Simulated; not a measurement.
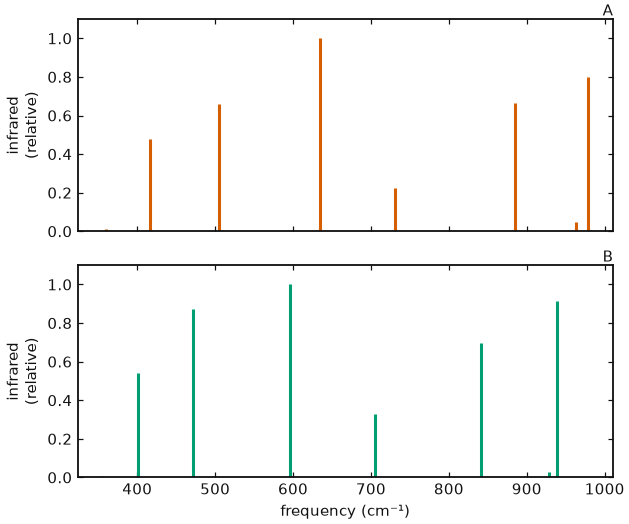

The figure compares two calculations of the infrared spectrum of the zone-centre phonons. The first is for Be₃N₂, space group R3m (No. 160).

Cell as given: a = 5.121 Å, b = 5.121 Å, c = 5.121 Å, α = 32.14°, β = 32.14°, γ = 32.14°; 5 atoms.

Calculation: infrared-active and silent optical phonons at the zone centre of an insulator with atoms at rest in the given cell, intensity summed over the level, zero macroscopic field, imaginary frequencies are negative; PAW. Level: PBEsol, no spin polarisation.

- wave cutoff: 420 eV
- k mesh: 9×9×9
- occupations: fixed
- pressure: 0 GPa

In the second, the cell is compressed by 3.4 % in volume, to 6.52 Å³/atom, with shape and atoms relaxed (pressure 8 GPa against 0).

> Which of A and B is the second calculation, and what did the change do?

A. The strongest infrared line rises from 595.5 to 634.2 cm⁻¹ (+6.5 %) and the highest clear line rises from 938.2 to 979.0 cm⁻¹ (+4.3 %). The shift of the strongest infrared line amounts to a Grüneisen parameter of 1.80.

For both, limits of the calculation: odd k mesh can miss points on the zone edge.

Timing: of two timed runs behind this (PBEsol phonon), the shorter took 2.6 min of wall time and the longer 3.2 min, on one thread (processor not recorded). The program was a development build.
